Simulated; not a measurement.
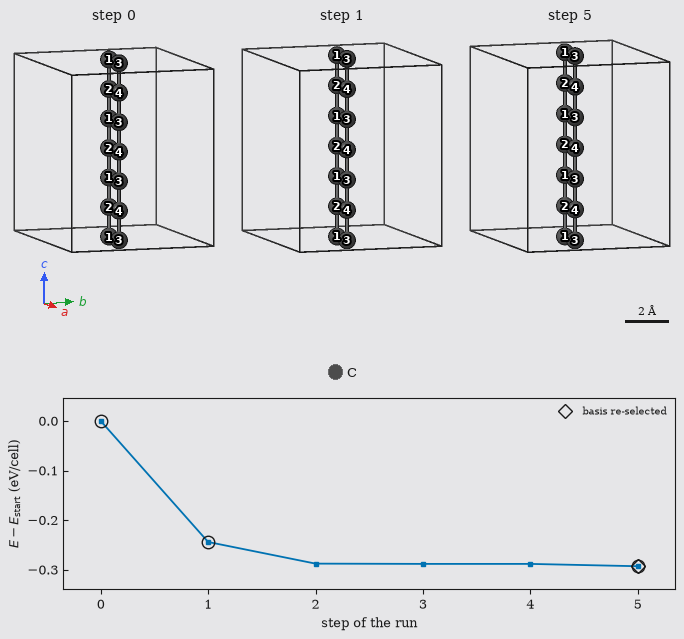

Frames of a relaxation of a wire of composition C, marked on the history of the run. A ball-and-stick model of the 3 repeat of the cell, with the vacuum cut short, seen slightly off an axis.

Case: ladder chain of atoms.

These are results of DFT PBE, scalar-relativistic, plane waves, PAW, not measurements.

Input
```yaml
crystal:
  lattice:
    - [10.5, 0.0, 0.0]
    - [0.0, 9.3, 0.0]
    - [0.0, 0.0, 2.7836882773]
  atoms:
    - { symbol: C, position: [0.4304077931, 0.5, 0.0], spin: 0.5 }
    - { symbol: C, position: [0.4304077931, 0.5, 0.5], spin: 0.5 }
    - { symbol: C, position: [0.5695922069, 0.5, 0.0], spin: 0.5 }
    - { symbol: C, position: [0.5695922069, 0.5, 0.5], spin: 0.5 }
basis:
  ecutwfc: 420
kpoints:
  mp_grid: { grid: [1, 1, 23] }
hamiltonian:
  xc: pbe
scf:
  occupations: { method: gaussian, width: 0.05 }
output:
  forces: true
  stress: true
  eigenvalues: true
  populations: true
  write_density: true
  write_potential: true
  elf: true
  volumetric_format: npy
magnetization:
  spin_polarized: true
relax:
  adjacent_minimum: "off"
  f_tol: 0.01
  max_steps: 45
  cell: { fix: [a, b, alpha, beta, gamma], stress_tol: 0.03 }
```

Command:
```bash
dft run input.yaml --threads 2 --pin off --max-ram 5120MiB --backend cpu --events-out ev --progress --plain --runs-dir out
```

**What happens along the run?**

The largest moves relative to the structure's centre, 0.012 Å, are those of C1, C2, C3 and C4. Along the periodic axis the drawn cell goes c 8.351 → 8.688 Å (+4.0 %). Near-neighbour distances that change, for instance: C1–C2 1.392 → 1.448 Å, C1–C3 1.461 → 1.485 Å. After 4 accepted moves (5 points after the start) the energy has fallen by 0.293 eV per cell of the calculation. Largest force component: 0.81 eV/Å at the start, 0.0013 eV/Å at the end. The SCF was repeated once at an unchanged geometry on a basis and grid sized afresh for the cell, which shifted the energy by 4.7 meV per cell of the calculation at most. The program noted that the starting moments weren't kept. The run took 12 s on 2 threads of Intel(R) Xeon(R) 6975P-C (Granite Rapids) (shared host), peak memory 0.57 GiB. Energy changes below include the shifts from bases selected anew. From step 0 to 1: energy −0.244 eV per cell of the calculation. From step 1 to 5: energy −48.9 meV per cell of the calculation.

```
step  E − E(0), meV/atom  largest force component, eV/Å                      note
   0                0.00                         0.8143                          
   1              -60.98                         0.4221                          
   2              -71.90                         0.0779                          
   3              -72.03                         0.0210                          
   4              -72.03                         0.0002                          
   5              -73.21                         0.0013  same geometry, new basis
```
